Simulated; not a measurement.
**What a change does: single-point calculation on Co**

System: Co (P-3m1, 2 atoms in the cell).
Method of the first run: DFT, PBE, plane waves, PAW, Ueff = 5 eV on Co d, spin-polarised.

The structure derives from a Materials Project entry. Text and figures count atoms from 1; the logs count them from 0 in places.

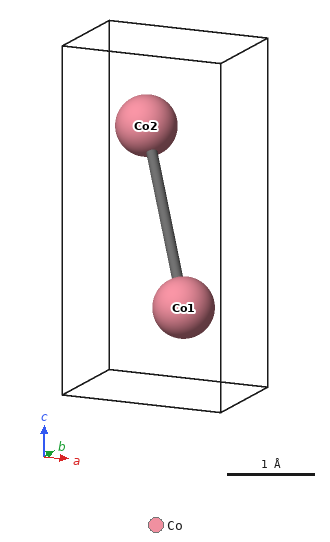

**Figure 1.** The structure (ball-and-stick view of the cell of the calculation, seen slightly off an axis; atoms are numbered from 1 in the order of the input). Near neighbours in the crystal (not all of them lie inside the picture): Co has 12 Co at 2.42 to 2.55 Å.

## The input, the first run
```yaml
crystal:
  lattice:
    - [2.4873648738, 0.0, 0.0]
    - [-1.2436824369, 2.1541211692, 0.0]
    - [0.0, 0.0, 4.0632895034]
  atoms:
    - { symbol: Co, position: [0.6666666667, 0.3333333333, 0.259861], spin: 2.0 }
    - { symbol: Co, position: [0.3333333333, 0.6666666667, 0.740139], spin: -2.0 }
magnetization:
  spin_polarized: true
kpoints:
  mp_grid: { grid: [15, 15, 8] }
scf:
  occupations: { method: fermi_dirac, width: 0.08 }
  lower_state_search: "off"
hamiltonian:
  xc: pbe
  pseudopotentials: { kind: paw }
  hubbard: { sites: [{ species: Co, l: d, u_eff: 5.0 }], double_counting: fll }
output:
  forces: true
  stress: true
  eigenvalues: true
  populations: true
```

Launched with:
```bash
dft run input.yaml --threads 1 --pin off --max-ram 3072MiB --backend cpu --events-out ev --progress --plain --runs-dir out
```

Hardware: 1 thread of Intel Xeon @ 2.90GHz (Ice Lake), 192 GiB of memory available, shared host.

## Output, shortened to warnings, some set-up lines, iterations and results (the first run)
```
Basis set: ecut = 420 eV, 391 PW (Γ), exchange–correlation on 36×36×60 points (8 copies of the dense FFT grid, shifted against one another)
Symmetry: 6 space group operations
k-points: 192 of 1800 (time reversal used)
Initial density: superposition of atomic densities (chi_scale 0.1, normalization cell)
[...]
SCF iter   1: F=—  HF=-10244.164080 eV  |F-HF|=—  |Δ(HF+E_count)|=         —  Δρ=4.11e-2 (↑4.11e-2 ↓4.11e-2)  dr2=1.13e-1  dr2_m=2.87e-1  M=-0.000 μB ∫|m|=3.855 μB  β_m=1.00  …
SCF iter   2: F=—  HF=-10244.399000 eV  |F-HF|=—  |Δ(HF+E_count)|=   2.35e-1  Δρ=1.52e-2 (↑1.52e-2 ↓1.52e-2)  dr2=6.55e-2  dr2_m=9.00e-3  M=0.000 μB ∫|m|=3.923 μB  β_m=1.00  …
SCF iter   3: F=—  HF=-10244.659182 eV  |F-HF|=—  |Δ(HF+E_count)|=   2.60e-1  Δρ=9.73e-3 (↑9.73e-3 ↓9.73e-3)  dr2=9.63e-3  dr2_m=6.80e-3  M=-0.000 μB ∫|m|=3.951 μB  β_m=1.00  …
SCF iter   4: F=—  HF=-10244.925257 eV  |F-HF|=—  |Δ(HF+E_count)|=   2.66e-1  Δρ=9.65e-3 (↑9.65e-3 ↓9.64e-3)  dr2=1.29e-2  dr2_m=5.29e-3  M=0.000 μB ∫|m|=3.958 μB  β_m=1.00  …
SCF iter   5: F=—  HF=-10245.161654 eV  |F-HF|=—  |Δ(HF+E_count)|=   2.36e-1  Δρ=6.61e-3 (↑6.61e-3 ↓6.61e-3)  dr2=4.55e-3  dr2_m=2.04e-3  M=-0.000 μB ∫|m|=3.971 μB  β_m=1.00  …
[... 31 lines ...]
SCF iter  37: F=—  HF=-10246.038338 eV  |F-HF|=—  |Δ(HF+E_count)|=   1.10e-6  Δρ=3.64e-5 (↑3.28e-5 ↓3.64e-5)  dr2=1.17e-7  dr2_m=1.26e-7  M=0.000 μB ∫|m|=3.751 μB  β_m=1.00  …
SCF iter  38: F=—  HF=-10246.038335 eV  |F-HF|=—  |Δ(HF+E_count)|=   3.01e-6  Δρ=3.93e-5 (↑2.70e-5 ↓3.93e-5)  dr2=2.09e-7  dr2_m=1.12e-7  M=0.000 μB ∫|m|=3.751 μB  β_m=1.00  …
SCF iter  39: F=—  HF=-10246.038332 eV  |F-HF|=—  |Δ(HF+E_count)|=   2.90e-6  Δρ=2.67e-5 (↑1.20e-5 ↓2.67e-5)  dr2=1.39e-7  dr2_m=3.24e-8  M=0.000 μB ∫|m|=3.751 μB  β_m=1.00  …
SCF iter  40: F=-10246.038331 eV  HF=-10246.038331 eV  |F-HF|=1.13e-8  |Δ(HF+E_count)|=   1.46e-6  Δρ=6.46e-6 (↑3.95e-6 ↓6.46e-6)  dr2=1.39e-8  dr2_m=8.24e-10  M=0.000 μB …
SCF 1 converged in 40 iterations: F = -10246.038331 eV  dr2 = 1.39e-8
No search for a lower state was made along the close's negative reading: the deck asks for none (scf.lower_state_search: off) (following: asked_to_warn; scf.lower_state_search in the input reference).
SCF converged after 40 iterations
Magnetization: 0.0000 μB (17.0000 up, 17.0000 down)
Absolute magnetization: 3.7497 μB (∫|ρ↑−ρ↓|, with the PAW one-centre terms)
Spin contamination: 1.8921 ħ² per cell (⟨S²⟩ above its minimum at these occupations)
Per-site moments (μB) at R_I (Å): [(1.8002625786484954, 0.9994691688402235), (-1.8002507701088748, 0.9994691688402235)]
Free energy (F): -10246.038331 eV
Harris-Foulkes:  -10246.038331 eV  (|F-HF|=1.13e-8)
Internal energy: -10246.017712 eV  (E = F + TS)
E sigma→0 (E₀):  -10246.028021 eV
Entropy (-TS):   -0.020619 eV (-10.309 meV/atom)
Fermi energy:    19.088570 eV
--- Per-component energies (eV) ---
  E_band       = -496.883127
  E_kinetic    = 909.079298
  E_local      = -5727.052906  (includes V_loc(G=0)·N_el)
  E_nonlocal   = 928.977232
  E_hartree    = 2416.218358
  E_xc         = -316.846336
  E_vxc        = -408.765207  (∫ρ·V_xc dr)
  E_hubbard    = 2.727706  (on-site DFT+U / exact-exchange correction)
  E_vhub       = -33.427439  (the Hubbard potential's part of the band-sum identity)
  E_paw        = -3042.960876  (= ΣΔE_a)
  E_vpaw       = -998.134839  (= ΣTr[D̂ρ^β])
  E_aug_tail   = 0.000159  (compensation charges beyond the density's cutoff)
  E_ewald      = -5416.160346
  E_smearing   = -0.020619  (= −TS)
  E_closure    = 0.000000  (closes the sum)
  Σ components = -10246.038331   (vs F -10246.038331, Δ=0.00e0)
--- Forces (eV/Å), atoms counted from 1 ---
  atom   1  Co    -0.00000000    -0.00000000    -1.25942630
  atom   2  Co     0.00000000     0.00000000     1.25944430
  max |Σ_I F_I| component: 1.80e-5 eV/Å
--- Stress (GPa, compression-positive) ---
       37.840321      -0.000000       0.000000
        0.000000      37.840321       0.000000
        0.000000       0.000000      59.244506
  P = ⅓ Tr σ = 44.9750 GPa (449.750 kbar)
Occupation matrices written to [file]
--- Löwdin populations: 2 sites ---
  site symbol       q [e]    m [muB]
     0     Co     16.7799     1.9029
     1     Co     16.7799    -1.9029
  spilling = 0.012947 (of n_electrons = 34.000000)
```

The input of the second run differs as follows (lines with − go, lines with + come):
```diff
-  hubbard: { sites: [{ species: Co, l: d, u_eff: 5.0 }], double_counting: fll }
+  write_density: true
+  write_potential: true
+  elf: true
+  volumetric_format: npy
```

Predict how the results change.

The total energies belong to different models, so their difference says nothing on which is more stable or more accurate. The pressure goes from 44.98 to −6.43 GPa. The largest force goes from 1.259 to 0.623 eV/Å. The SCF takes 29 iterations against 40.

## Output, shortened to warnings, some set-up lines, iterations and results (the second run)
```
Basis set: ecut = 420 eV, 391 PW (Γ), exchange–correlation on 36×36×60 points (8 copies of the dense FFT grid, shifted against one another)
Symmetry: 6 space group operations
k-points: 192 of 1800 (time reversal used)
Initial density: superposition of atomic densities (chi_scale 0.1, normalization cell)
[...]
SCF iter   1: F=—  HF=-10251.751996 eV  |F-HF|=—  |Δ(HF+E_count)|=         —  Δρ=5.21e-2 (↑5.21e-2 ↓5.21e-2)  dr2=3.98e-1  dr2_m=3.73e-1  M=-0.000 μB ∫|m|=2.956 μB  β_m=0.30  …
SCF iter   2: F=—  HF=-10251.762311 eV  |F-HF|=—  |Δ(HF+E_count)|=   1.03e-2  Δρ=3.77e-2 (↑3.77e-2 ↓3.77e-2)  dr2=8.67e-2  dr2_m=2.56e-1  M=0.000 μB ∫|m|=2.878 μB  β_m=0.30  …
SCF iter   3: F=—  HF=-10251.774189 eV  |F-HF|=—  |Δ(HF+E_count)|=   1.19e-2  Δρ=3.12e-2 (↑3.12e-2 ↓3.12e-2)  dr2=7.59e-3  dr2_m=1.91e-1  M=-0.000 μB ∫|m|=2.805 μB  β_m=0.30  …
SCF iter   4: F=—  HF=-10251.798959 eV  |F-HF|=—  |Δ(HF+E_count)|=   2.48e-2  Δρ=2.72e-2 (↑2.72e-2 ↓2.71e-2)  dr2=1.01e-3  dr2_m=1.47e-1  M=0.000 μB ∫|m|=2.738 μB  β_m=0.30  …
SCF iter   5: F=—  HF=-10251.819359 eV  |F-HF|=—  |Δ(HF+E_count)|=   2.04e-2  Δρ=2.54e-2 (↑2.29e-2 ↓2.54e-2)  dr2=1.94e-3  dr2_m=1.16e-1  M=-0.009 μB ∫|m|=2.677 μB  β_m=0.30  …
[... 20 lines ...]
SCF iter  26: F=—  HF=-10251.870667 eV  |F-HF|=—  |Δ(HF+E_count)|=   2.26e-7  Δρ=3.24e-5 (↑1.97e-5 ↓3.24e-5)  dr2=3.10e-7  dr2_m=4.05e-8  M=-0.000 μB ∫|m|=1.818 μB  β_m=0.80  …
SCF iter  27: F=-10251.870667 eV  HF=-10251.870667 eV  |F-HF|=1.43e-8  |Δ(HF+E_count)|=   1.29e-8  Δρ=1.06e-5 (↑1.05e-5 ↓1.06e-5)  dr2=2.70e-8  dr2_m=8.92e-9  M=-0.000 μB …
SCF iter  28: F=-10251.870666 eV  HF=-10251.870667 eV  |F-HF|=1.43e-7  |Δ(HF+E_count)|=   2.07e-8  Δρ=1.98e-5 (↑1.98e-5 ↓1.56e-5)  dr2=1.59e-7  dr2_m=1.93e-8  M=0.000 μB …
SCF iter  29: F=-10251.870667 eV  HF=-10251.870667 eV  |F-HF|=9.11e-8  |Δ(HF+E_count)|=   5.86e-9  Δρ=1.32e-5 (↑1.22e-5 ↓1.32e-5)  dr2=9.87e-8  dr2_m=6.24e-9  M=-0.000 μB …
SCF 1 converged in 29 iterations: F = -10251.870667 eV  dr2 = 9.87e-8
No search for a lower state was made along the close's negative reading: the deck asks for none (scf.lower_state_search: off) (following: asked_to_warn; scf.lower_state_search in the input reference).
SCF converged after 29 iterations
an eigenvalue changed by more than its tolerance at an iteration that met the thresholds in force, so the SCF went on 1 time: the last check found none over its tolerance
Magnetization: -0.0002 μB (16.9999 up, 17.0001 down)
Absolute magnetization: 1.8173 μB (∫|ρ↑−ρ↓|, with the PAW one-centre terms)
Spin contamination: 0.5512 ħ² per cell (⟨S²⟩ above its minimum at these occupations)
Per-site moments (μB) at R_I (Å): [(0.8846585094507122, 0.9994691688402235), (-0.8848096367010314, 0.9994691688402235)]
Free energy (F): -10251.870667 eV
Harris-Foulkes:  -10251.870667 eV  (|F-HF|=9.11e-8)
Internal energy: -10251.760364 eV  (E = F + TS)
E sigma→0 (E₀):  -10251.815515 eV
Entropy (-TS):   -0.110302 eV (-55.151 meV/atom)
Fermi energy:    18.606947 eV
--- Per-component energies (eV) ---
  E_band       = -490.979331
  E_kinetic    = 907.663413
  E_local      = -5686.321579  (includes V_loc(G=0)·N_el)
  E_nonlocal   = 906.668192
  E_hartree    = 2383.297329
  E_xc         = -318.048338
  E_vxc        = -410.433420  (∫ρ·V_xc dr)
  E_paw        = -3028.859190  (= ΣΔE_a)
  E_vpaw       = -975.150897  (= ΣTr[D̂ρ^β])
  E_aug_tail   = 0.000156  (compensation charges beyond the density's cutoff)
  E_ewald      = -5416.160346
  E_smearing   = -0.110302  (= −TS)
  E_closure    = -0.000000  (closes the sum)
  Σ components = -10251.870667   (vs F -10251.870667, Δ=0.00e0)
--- Forces (eV/Å), atoms counted from 1 ---
  atom   1  Co    -0.00000000     0.00000000    -0.62276332
  atom   2  Co     0.00000000    -0.00000000     0.62271273
  max |Σ_I F_I| component: 5.06e-5 eV/Å
--- Stress (GPa, compression-positive) ---
       -6.172006       0.000000       0.000000
       -0.000000      -6.172006       0.000000
        0.000000       0.000000      -6.933393
  P = ⅓ Tr σ = -6.4258 GPa (-64.258 kbar)
--- Löwdin populations: 2 sites ---
  site symbol       q [e]    m [muB]
     0     Co     16.7853     0.8718
     1     Co     16.7852    -0.8720
  spilling = 0.012634 (of n_electrons = 34.000000)
```

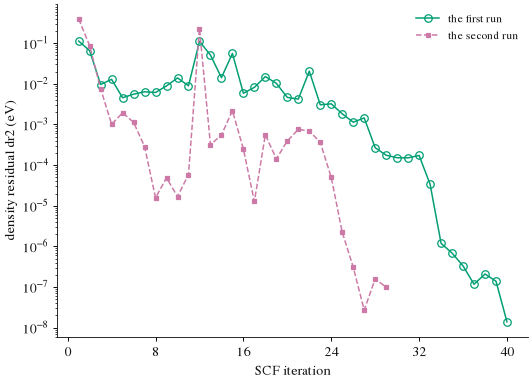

**Figure 2.** Convergence of the two runs: density residual dr2 against the SCF iteration. The first run takes 40 iterations in all, and the second run takes 29.

## The two runs side by side

```csv
quantity,the first run,the second run
outcome,converged,converged
free energy per atom (eV),−5123.0192,−5125.9353
"energy per atom, smearing taken to zero (eV)",−5123.0140,−5125.9078
net moment of the cell (μB),0.00,0.00
absolute moment of the cell (μB),3.75,1.82
pressure (GPa),44.98,−6.43
largest force (eV/Å),1.259,0.623
SCF iterations,40,29
irreducible k-points,192,192
plane waves at Γ,391,391
wall time (shared host),65 s,48 s
```

For both runs: Warnings: a screening estimate came out negative during mixing. For the first run: The cell is under a pressure of 45 GPa at this level, so it is not at its volume of zero pressure. For the second run: The cell is under a tension of 6.4 GPa at this level, so it is not at its volume of zero pressure.
